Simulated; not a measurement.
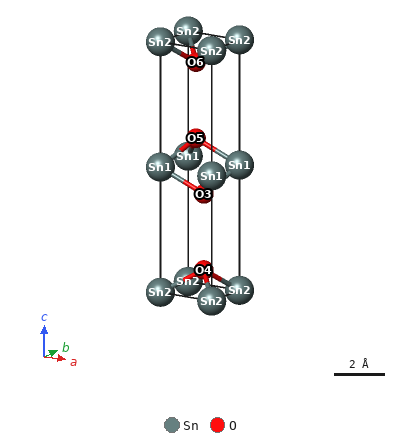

Figure 1. The input geometry (ball-and-stick view of the cell of the calculation, seen slightly off an axis; atoms are numbered from 1 in the order of the input). Near neighbours in the crystal (not all of them lie inside the picture): Sn has 6 O at 2.10 Å; O has 3 Sn at 2.10 Å.

**Single-point calculation of SnO₂**

System: SnO₂ (P6₃/mmc, 6 atoms in the cell).
Method: DFT PBE+D3(BJ), scalar-relativistic, plane waves, PAW, no spin polarisation.

The structure derives from a Materials Project entry. Figures and captions count atoms from 1; the log counts them from 0 in places.

**The program's output**
```
Engine: dft, x86_64-unknown-linux-gnu
Pseudopotentials: kind: paw
Pseudopotential: Sn, paw, valence charge 14, recommended cutoff 420 eV (normal), Sn.paw
Pseudopotential: O, paw, valence charge 6, recommended cutoff 420 eV (normal), O.paw
Functional definition: PBE
  parameter kappa = 0.804
  parameter beta = 0.06672455060314922
  exchange = pbe_x(kappa = kappa, mu = beta*pi^2/3)
  correlation = pbe_c(beta = beta)
Crystal: 6 atoms, lattice volume = 90.432 Å³
Basis set: ecut = 520 eV, 2395 PW (Γ), exchange–correlation on 48×48×160 points (8 copies of the dense FFT grid, shifted against one another)
Bands: 32, of which v1, the nominal top of the filled ones, is band 26 counted from 1 (25 counted from 0)
Symmetry: 24 space group operations
Space group: P63/mmc (ITA 194), of the structure as read, at distance tolerance 4.5e-5 Å
k-points: 57 of 576
Non-local potential: Sn, projectors of the file, l = 0: 2, l = 1: 2, l = 2: 2, l = 3: 2
Non-local potential: O, projectors of the file, l = 0: 2, l = 1: 2, l = 2: 1
PAW form: soft (Blöchl's): semilocal exchange-correlation on the pseudo side does not see the compensation charge
PAW one-centre angular grid: Sn, 590 points (default); XC on 64 Gauss nodes
PAW one-centre angular grid: O, 110 points (default); XC on 64 Gauss nodes
Initial density: superposition of atomic densities (neutral atoms: chi_scale 0, normalization atom), corrected by the library's trained network
Initial wavefunctions: pseudopotential atomic-orbital guess
Functional: x = pbe(κ = 0.804, μ = 0.2195149727645171), c = pbe(β = 0.06672455060314922)
SCF iter   1: F=—  HF=-14317.992832 eV  |F-HF|=—  |Δ(HF+E_count)|=         —  Δρ=1.78e-3  dr2=1.02e-3  ethr=1.77e-3  ⟨swp⟩=6.6  Hψ=8198  notcnv=0
preconditioner: auto → Resta (q_TF=auto, 2.488 Å⁻¹)  ε∞=3.2  [insulator: Δε(μ)=2.048 eV  Ē_g=18.777 eV  σ=0.050 eV  W_gap=1.00  n_scr=26 (ndim 8)  ℏωp=28.2 eV  f_vac=0.212  D(μ)=0.00/eV (n_scr^D=0)  ε∞_Penn≈3.2]
SCF iter   2: F=—  HF=-14317.994795 eV  |F-HF|=—  |Δ(HF+E_count)|=   1.96e-3  Δρ=9.12e-4  dr2=2.43e-4  ethr=1.97e-6  ⟨swp⟩=2.8  Hψ=3967  notcnv=0  defer=7
SCF iter   3: F=—  HF=-14317.995293 eV  |F-HF|=—  |Δ(HF+E_count)|=   4.98e-4  Δρ=2.27e-4  dr2=4.83e-5  ethr=4.67e-7  ⟨swp⟩=2.6  Hψ=2957  notcnv=0  defer=7
SCF iter   4: F=—  HF=-14317.995270 eV  |F-HF|=—  |Δ(HF+E_count)|=   2.23e-5  Δρ=7.62e-5  dr2=3.91e-6  ethr=9.29e-8  ⟨swp⟩=2.9  Hψ=3164  notcnv=0  defer=7
SCF iter   5: F=—  HF=-14317.995274 eV  |F-HF|=—  |Δ(HF+E_count)|=   3.43e-6  Δρ=2.80e-5  dr2=5.42e-7  ethr=7.52e-9  ⟨swp⟩=2.0  Hψ=3092  notcnv=0  defer=7
SCF iter   6: F=-14317.995275 eV  HF=-14317.995275 eV  |F-HF|=1.49e-8  |Δ(HF+E_count)|=   6.38e-7  Δρ=8.39e-6  dr2=4.68e-8  ethr=1.92e-10  ⟨swp⟩=14.8  Hψ=15182  notcnv=0
SCF 1 converged in 6 iterations: F = -14317.995275 eV  dr2 = 4.68e-8
  greatest PAW one-centre occupation: 0.996 electrons in one spin orbital (limit 2), on the Sn atom at site 0 (counted from 0), in its partial waves of l = 2
SCF converged after 6 iterations
Free energy (F): -14317.995275 eV
Harris-Foulkes:  -14317.995275 eV  (|F-HF|=1.49e-8)
Internal energy: -14317.995275 eV  (E = F + TS)
E sigma→0 (E₀):  -14317.995275 eV
Fermi energy:    6.704899 eV
--- Per-component energies (eV) ---
  E_band       = -294.657526
  E_kinetic    = 1077.903097
  E_local      = -4447.108508  (includes V_loc(G=0)·N_el)
  E_nonlocal   = 133.709957
  E_hartree    = 2194.829896
  E_xc         = -1054.598650
  E_vxc        = -563.150328  (∫ρ·V_xc dr)
  E_paw        = -8925.823576  (= ΣΔE_a)
  E_vpaw       = -885.682621  (= ΣTr[D̂ρ^β])
  E_aug_tail   = 0.003005  (compensation charges beyond the density's cutoff)
  E_ewald      = -3295.900451
  E_disp       = -1.010045  (pairwise vdW)
  E_smearing   = -0.000000  (= −TS)
  E_closure    = 0.000000  (closes the sum)
  Σ components = -14317.995275   (vs F -14317.995275, Δ=0.00e0)
--- Forces (eV/Å), atoms counted from 1 ---
  atom   1  Sn    -0.00000000     0.00000000     0.00000000
  atom   2  Sn    -0.00000000     0.00000000     0.00000000
  atom   3  O     -0.00000000    -0.00000000    -0.25831058
  atom   4  O      0.00000000    -0.00000000     0.25831058
  atom   5  O      0.00000000     0.00000000     0.25831058
  atom   6  O     -0.00000000     0.00000000    -0.25831058
  max |Σ_I F_I| component: 9.25e-18 eV/Å
--- Stress (GPa, compression-positive) ---
        1.445141       0.000000       0.000000
       -0.000000       1.445141       0.000000
        0.000000       0.000000       2.258448
  P = ⅓ Tr σ = 1.7162 GPa (17.162 kbar)
--- Band table (eV; the first three rows and the last of 57) ---
  k-point 0: bands = ["-14.4815", "-14.4793", "-14.2300", "-14.2300", "-14.2298", "-14.2298", "-14.0231", "-14.0231", "-14.0230", "-14.0230", "-12.4729", "-12.4167", "-10.7471", "-10.6567", "1.7275", "2.1653", "4.1820", "4.1820", "4.2292", "4.2292", "4.3688", "4.6435", "4.6435", "4.6917", "4.6917", "5.2832", "7.7281", "8.6889", "11.0591", "11.5694", "16.3696", "16.6216"]
  k-point 1: bands = ["-14.4812", "-14.4796", "-14.2299", "-14.2299", "-14.2299", "-14.2299", "-14.0231", "-14.0231", "-14.0230", "-14.0230", "-12.4650", "-12.4252", "-10.7336", "-10.6697", "1.7816", "2.0879", "4.1883", "4.1883", "4.2216", "4.2216", "4.4991", "4.6513", "4.6513", "4.6852", "4.6852", "5.1355", "7.8840", "8.5538", "11.1411", "11.4991", "16.4147", "16.5934"]
  k-point 2: bands = ["-14.4804", "-14.4804", "-14.2299", "-14.2299", "-14.2299", "-14.2299", "-14.0230", "-14.0230", "-14.0230", "-14.0230", "-12.4454", "-12.4454", "-10.7013", "-10.7013", "1.9237", "1.9237", "4.2044", "4.2044", "4.2044", "4.2044", "4.6688", "4.6688", "4.6688", "4.6688", "4.8095", "4.8095", "8.2282", "8.2282", "11.3255", "11.3255", "16.5125", "16.5125"]
  k-point 56: bands = ["-14.6938", "-14.6938", "-14.6887", "-14.6887", "-14.0482", "-14.0482", "-14.0480", "-14.0480", "-14.0223", "-14.0223", "-10.1395", "-10.1395", "-10.0852", "-10.0852", "-1.0050", "-1.0050", "1.8231", "1.8231", "1.8715", "1.8715", "2.8316", "2.8316", "5.1007", "5.1007", "5.4707", "5.4707", "11.8881", "11.8881", "15.1510", "15.1510", "15.8867", "15.8867"]
```

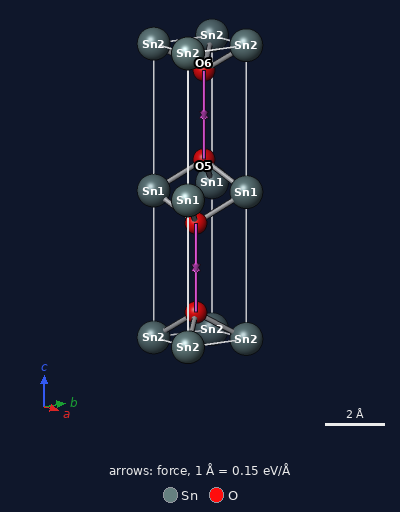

Figure 2. Forces on the atoms as pink arrows (ball-and-stick view of the cell of the calculation, seen slightly off an axis; atoms are numbered from 1 in the order of the input). The largest act on all 4 O atoms (0.26 eV/Å). The geometry is not a stationary point of this energy.

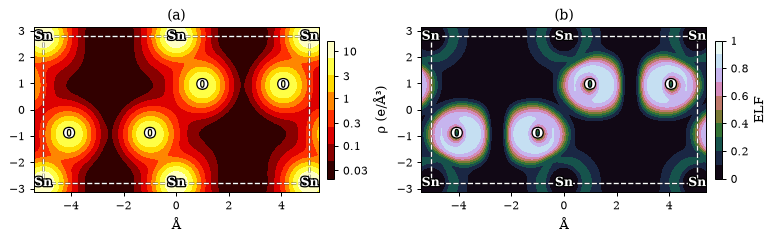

Figure 3. (a) valence charge density (pseudo); (b) ELF on the (110) plane of the conventional cell. The section cuts through Sn and O sites. Sn–O (2.10 Å): ρ is about 0.62 e/Å³ halfway; the ELF is about 0.25 at the midpoint. Away from the nuclei the density in this plane falls to 0.004 e/Å³ at its lowest. The plotted fields are those of the smooth pseudo-waves, so they aren't physical inside the PAW spheres.

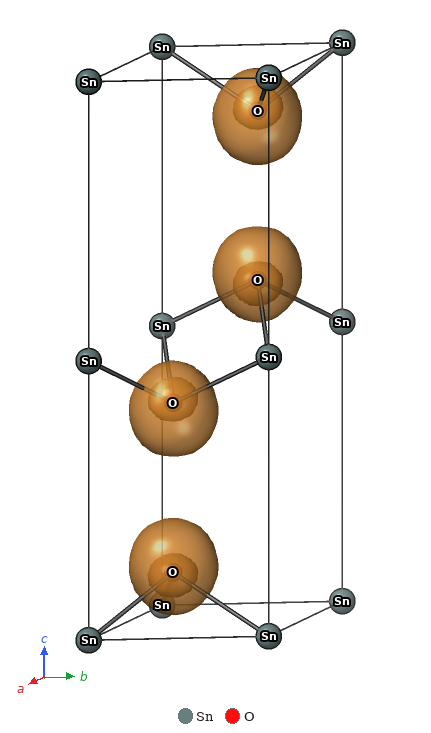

Figure 4. Isosurface of the electron localisation function at 0.75 (orange), seen slightly off an axis. Core shells and regions of very low density are left out. Sticks mark near contacts. The outline is the cell set on symmetry axes. Profiles from the grid: Sn–O (2.10 Å): the ELF is about 0.25 at the midpoint.

The run was set up as follows.

**Input file**
```yaml
crystal:
  lattice:
    - [3.2110219306, 0.0, 0.0]
    - [-1.6055109653, 2.780826564, 0.0]
    - [0.0, 0.0, 10.1275631691]
  atoms:
    - { symbol: Sn, position: [0.0, 0.0, 0.5] }
    - { symbol: Sn, position: [0.0, 0.0, 0.0] }
    - { symbol: O, position: [0.6666666667, 0.3333333333, 0.4017901367] }
    - { symbol: O, position: [0.6666666667, 0.3333333333, 0.0982098633] }
    - { symbol: O, position: [0.3333333333, 0.6666666667, 0.5982098633] }
    - { symbol: O, position: [0.3333333333, 0.6666666667, 0.9017901367] }
basis:
  ecutwfc: 520.0
kpoints:
  mp_grid: { grid: [12, 12, 4] }
hamiltonian:
  xc: pbe
  dispersion: d3bj
scf:
  occupations: { method: gaussian, width: 0.05 }
output:
  forces: true
  stress: true
  eigenvalues: true
  write_density: true
  write_potential: true
  elf: true
  volumetric_format: npy
```

Launch command:
```bash
dft run input.yaml --threads 1 --pin off --max-ram 2048MiB --backend cpu --events-out ev --progress --plain --runs-dir out
```

**Summary**

| quantity | value |
| --- | --- |
| outcome | converged |
| space group (tolerance 0.01 Å) | P6₃/mmc (194) |
| electrons treated | 52 |
| free energy | −14317.9953 eV |
| Fermi energy | 6.705 eV |
| gap on the k-point mesh | 2.05 eV |
| pressure | 1.72 GPa |
| largest force (length of the vector) | 0.258 eV/Å |
| hardware | 1 thread of AMD EPYC (Zen 5), 10 GiB of memory available, shared host |
| wall time | 3.9 s |
| peak memory | 0.51 GiB |
